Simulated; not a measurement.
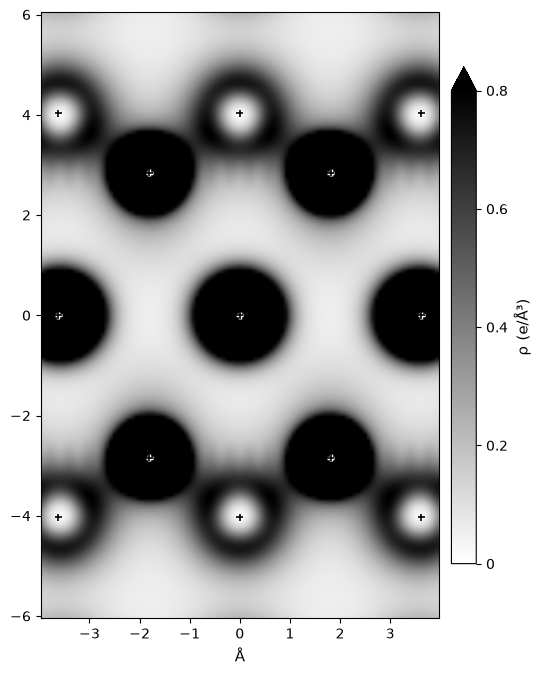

The valence charge density (pseudo) on a plane through atoms (crosses mark nuclei in the plane).

The calculation used DFT LDA, scalar-relativistic, plane waves, PAW.

Candidates:
A. C, a = 2.44 Å, b = 2.44 Å, c = 6.66 Å, α = 90.00°, β = 90.00°, γ = 120.00°. Space group P6₃/mmc; a generated structure, not necessarily the stable one.
B. SrCo₂P₂, a = 3.62 Å, b = 3.62 Å, c = 11.39 Å, α = 90.00°, β = 90.00°, γ = 90.00°. Space group I4/mmm; computed pressure about 3 GPa in this cell; computed without spin polarisation.
C. LaSi₂Ir₂, a = 4.15 Å, b = 4.15 Å, c = 9.86 Å, α = 90.00°, β = 90.00°, γ = 90.00°. Space group P4/nmm; a structure from a database of computed crystals, not necessarily the ambient phase; computed without spin polarisation.

Question: Which candidate gave the map?

Answer: Candidate B: SrCo₂P₂ on the (100) plane of the conventional cell, which holds Sr, Co and P. Co–P (2.16 Å): ρ at the midpoint is about 0.68 e/Å³.

Cost: 3 timed runs behind this (LDA cell relaxation; inputs of 4 to 10 atoms) needed 28 s to 3.9 min of wall time each, on 2 to 8 threads of Arm Neoverse V1. The hosts were shared, and the program was a development build.
